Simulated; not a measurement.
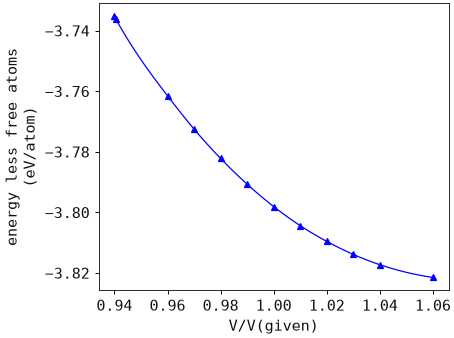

The picture above shows the energy less free atoms against V/V(given).

How it was computed, with an electronic-structure code: periodic Kohn-Sham DFT of a crystal at fixed atoms, scaled to the stated factor times the given cell; pressure positive in compression, energy less spherical unpolarised free atoms. Level: PBE.

### For which of these solids was it computed?
A. Al, Fm-3m (No. 225), 16.6 Å³/atom
B. Sn, Fd-3m (No. 227), 34.2 Å³/atom
C. CuI, Cmcm (No. 63), 29.8 Å³/atom

B, Sn: energy less free atoms from −3.8215 eV/atom to −3.7353 eV/atom. The others give: Al, energy less free atoms from −3.7348 eV/atom to −3.7183 eV/atom, V0 16.45 Å³/atom, B0 77.2 GPa; CuI, energy less free atoms from −2.7312 eV/atom to −2.6961 eV/atom.

For CuI, limits of the calculation: no spin-orbit coupling on heavy atoms; the atomic fractions, and in a volume scan the shape, are frozen while scaling, which makes layered, chain and framework solids too stiff.

For Sn, limits of the calculation: the volumes run don't bracket the minimum of the energy, so any equilibrium value is extrapolated.

Timing: 25 timed runs behind this took 2.3 to 80 s of wall time each (median 14 s), on one thread of Intel Xeon Platinum 8488C (Sapphire Rapids). The hosts were shared, so the times are rough. The program was a development build.
